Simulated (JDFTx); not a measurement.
**Energy of Sr along an even scaling of the cell**

System: Sr (Fm-3m, 1 atom in the cell).
Method: Kohn-Sham DFT of a periodic cell, LDA, PseudoDojo-SR-LDA-0.4.1-standard, no spin polarisation (JDFTx 1.7.0 (patched build)).

The 7 runs differ only in the geometry, by an even scaling of the cell at fixed fractional positions. The structure derives from an entry of the Crystallography Open Database.

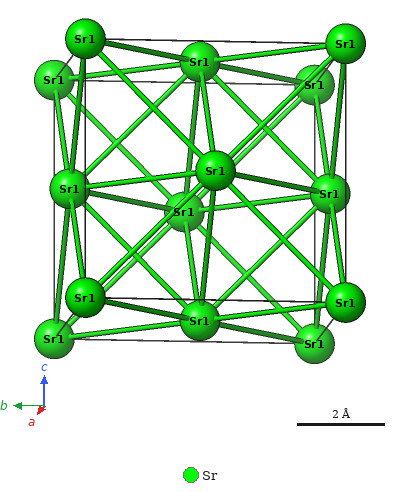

Figure 1. The structure of run 4 (ball-and-stick view of the cell 4 times as large as that of the calculation, set on its symmetry axes, seen at an oblique angle; atoms are numbered from 1 in the order of the input). An atom can appear more than once, as a periodic image.

**Input of run 4**
```
lattice \
    0.0000000000     3.0423500000     3.0423500000 \
    3.0423500000     0.0000000000     3.0423500000 \
    3.0423500000     3.0423500000     0.0000000000
latt-scale 1.889726124626 1.889726124626 1.889726124626
coords-type Lattice
ion Sr     0.0000000000     0.0000000000     0.0000000000 1

ion-species pseudo/Sr.upf
elec-cutoff 34
elec-ex-corr lda-PW
kpoint-folding 8 8 8
elec-smearing Fermi 0.00073498644
elec-n-bands 10
electronic-SCF nIterations 100 energyDiffThreshold 1e-09
electronic-minimize nIterations 30 energyDiffThreshold 1e-7
forces-output-coords Cartesian

dump-name run.$VAR
dump End Ecomponents EigStats BandEigs Kpoints Forces Stress
```

Command:
```bash
jdftx -c 1 -i Sr.in -o Sr.out
```

Run 3 differs from it as follows:
```diff
-    0.0000000000     3.0423500000     3.0423500000 \
-    3.0423500000     0.0000000000     3.0423500000 \
-    3.0423500000     3.0423500000     0.0000000000
+    0.0000000000     3.0219309284     3.0219309284 \
+    3.0219309284     0.0000000000     3.0219309284 \
+    3.0219309284     3.0219309284     0.0000000000
```

**Results, with one run withheld**

```csv
run,volume per atom (Å³),"free energy per atom, from the lowest run given (meV)",pressure (GPa)
1,52.940,0.00,−1.09
2,54.067,8.31,−1.29
3,55.193,?,?
4,56.319,28.90,−1.65
5,57.446,40.98,−1.80
6,58.572,54.08,−1.94
7,59.698,68.09,−2.06
```

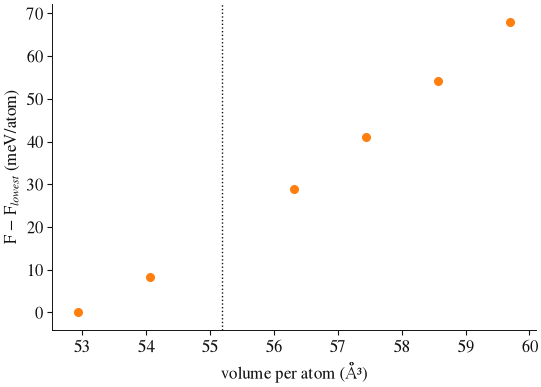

Figure 2. Free energy per atom of the runs given; the dotted line marks run 3.

What should run 3 give?

A cubic polynomial in V^(−2/3) (the Birch–Murnaghan form), fitted to the 6 runs given, misses them by at most 0.01 meV per atom. With x = V^(−2/3) − 0.06798 Å⁻², it reads F = 29.938 − 12841 x + 9.2306e+05 x² − 4.345e+06 x³ (meV per atom). At run 3 it gives 17.98 meV per atom, and the run itself gives 17.98. The slope of the fit gives a pressure −dF/dV of −1.47 GPa there, and the run prints −1.48 GPa. The fit has no minimum inside this range.

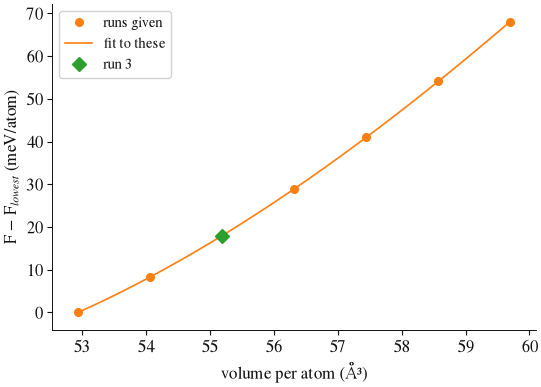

Figure 3. The fit and the withheld run.

**Some lines of the output (run 3)**
```
[...]
unit cell volume = 372.46
     Etot =      -31.0727324691945945
        F =      -31.0727765207473041
	HOMO-LUMO gap: +0.005367
	Optical gap  : +0.010787 at state 19 ( [ +0.000000 +0.375000 -0.375000 ] spin 0 )
```

Time and hardware: 7 timed runs behind this (LDA equation of state) needed 19 to 21 s of wall time each (median 20 s), on one thread of AMD EPYC 9R45 (Zen 5). The hosts were shared with other jobs, which can slow a run.
